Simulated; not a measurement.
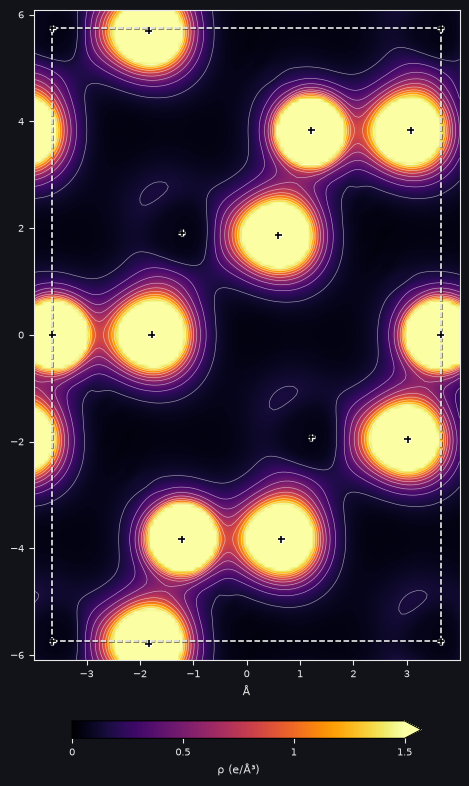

The valence electron density on a plane through atoms (crosses mark nuclei in the plane).

These are results of DFT PBE, scalar-relativistic, plane waves, PAW, not measurements.

Candidates:
A. Al$_{3}$GaN$_{4}$, a = 6.63 Å, b = 6.63 Å, c = 7.28 Å, α = 90.00°, β = 90.00°, γ = 120.00°. Space group R3m; a structure from a database of computed crystals, not necessarily the ambient phase; changed on purpose from its base cell (equal engineering shear yz, xz and xy -0.0733, equal normal strain along x, y and z +0.0200); not relaxed (largest force 1.3 eV/Å); computed pressure about −6 GPa in this cell.
B. Cu (slab), a = 2.57 Å, b = 2.57 Å, c = 18.19 Å, α = 90.00°, β = 90.00°, γ = 120.00°. Computed without spin polarisation.
C. TiC (slab), a = 6.13 Å, b = 6.13 Å, c = 19.81 Å, α = 90.00°, β = 90.00°, γ = 90.00°. Not relaxed (largest force component 0.9 eV/Å); computed without spin polarisation.

Question: Which candidate gave the map?

Answer: Candidate A: Al$_{3}$GaN$_{4}$ on the (110) plane of the conventional cell, which holds Al, Ga and N. Al–N (1.81 Å): ρ at the midpoint is about 0.81 e/Å³. Ga–N (1.86 Å): ρ is about 0.88 e/Å³ halfway.

Wall time of the runs: PBE relaxation (3 atoms), 5.9 s on 4 threads; PBE single point (2 runs, 8 to 24 atoms), 14 to 70 s each on 2 to 4 threads. They ran on various AMD EPYC, Arm Neoverse and Intel Xeon processors. Each time covers all that its run computed. The hosts were shared, so the times are rough. The program was a development build.
